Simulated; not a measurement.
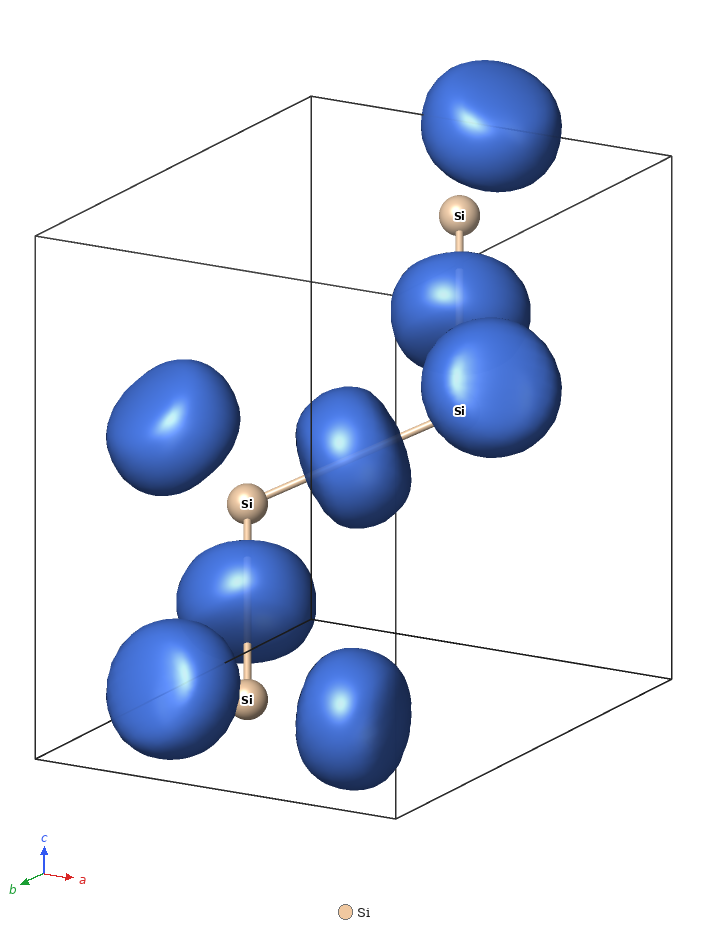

*Si. Isosurface of the electron localisation function at 0.8 (blue), seen at an oblique angle. Only the valence region is drawn (cores and ρ < 0.01 e/Å³ removed). Sticks mark near contacts.*

Space group P6₃/mmc; a structure from a database of computed crystals, not necessarily the ambient phase.

Method: Kohn-Sham DFT of a periodic cell, r2SCAN0, built-in PAW.

In a PAW calculation such maps are meaningful between the atoms, not at the nuclei.

**Describe the localisation domains.**

At this value the surface marks out eight regions between bonded Si–Si atoms (shared pairs), counted in one cell of 4 atoms. Any copies at cell faces, edges or corners count once. Profiles from the grid: Si–Si (2.35 Å): the ELF peaks at about 0.95 between the atoms; localised, covalent bonding.

**Does the calculation give a band gap?**

It is gapped, with a Kohn–Sham gap of 1.8 eV on the k-point mesh, an upper bound to the gap of this method.

The r2SCAN0 band structure behind this (4 atoms in its input) needed 15 s on one NVIDIA H100 GPU, with 2 threads of AMD EPYC 7R13 (Zen 3). The host was shared, so the time is rough. The program was a development build.
